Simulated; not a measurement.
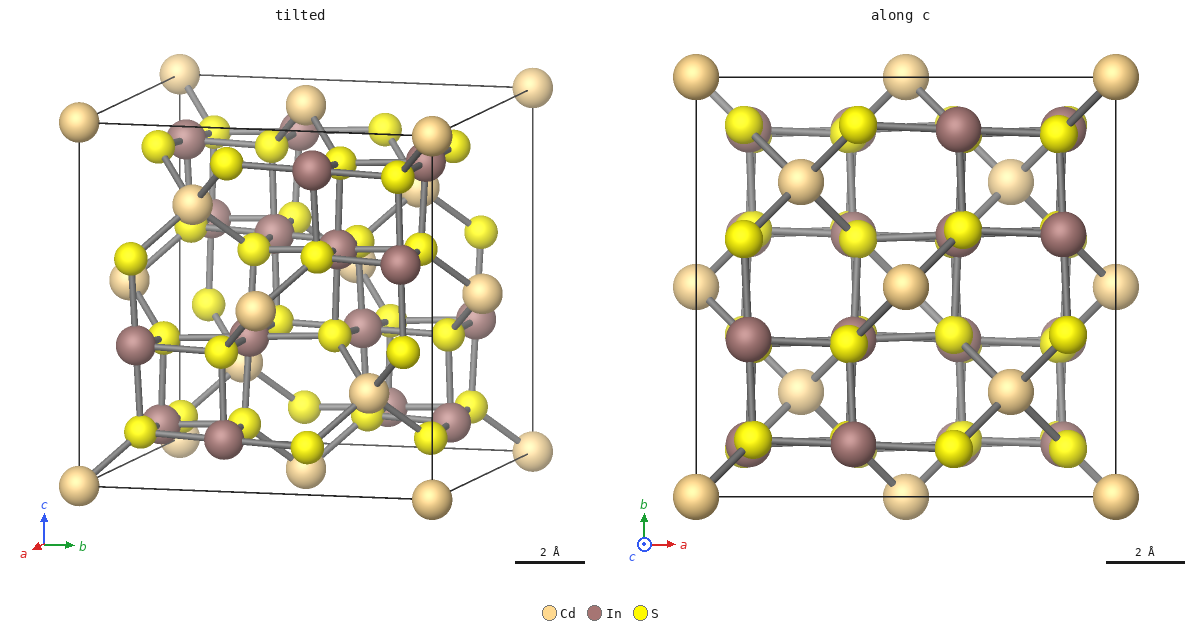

A ball-and-stick picture of a crystal structure, seen slightly off an axis and along the c axis. The lines enclose the conventional unit cell; boundary atoms appear with their images. Cell: a = 10.79 Å, b = 10.79 Å, c = 10.79 Å, α = 90.00°, β = 90.00°, γ = 90.00°.

The model is a structure as deposited in the Crystallography Open Database, scaled to 99.8 % of the listed volume; its atoms and cell weren't optimised. A calculation with the program used it as input.

Q: What structure is drawn here?

A: Its composition is CdIn2S4. It belongs to space group Fd-3m (No. 227) and has a face-centred cubic lattice. It belongs to the family called spinel. It has 56 atoms to the cell (8 Cd, 16 In, 32 S). The neighbours of Cd are four S in a tetrahedral arrangement at about 2.5 Å. Each In atom has six S in a distorted octahedral arrangement at about 2.6 Å around it. S is coordinated by three In and one Cd (about 2.6 Å to In, 2.5 Å to Cd). The bonds build a three-dimensional framework.

Theory: DFT, PAW plane waves, PBE. Numerical settings: plane-wave cutoff 420 eV, k-points about 0.25 Å⁻¹ apart, Gaussian smearing of 0.064 eV, no spin polarisation.

Q: Classify it as metallic or gapped, with the value.

A: A semiconductor at this level, with a gap of 1.45 eV on the k-mesh.

Q: What charge does Bader's analysis assign to each element?

A: Cd +0.88 e; In +1.36 e; S -0.90 e.

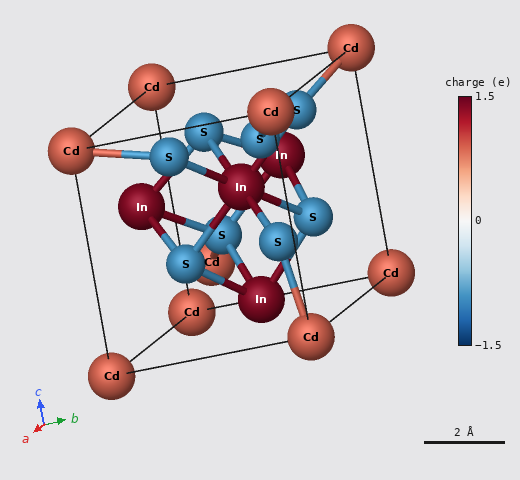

The atoms coloured by those charges. The run's cell of 14 atoms is drawn, so axes and origin can differ from the first picture.

Q: Does this geometry sit at a stationary point of the energy?

A: No. The largest force is 0.62 eV/Å, on S. The pressure is 5.3 GPa, so the cell would expand.

The run behind this (14 atoms in its input) needed 3.7 min on one thread (processor not recorded). The program was a development build.
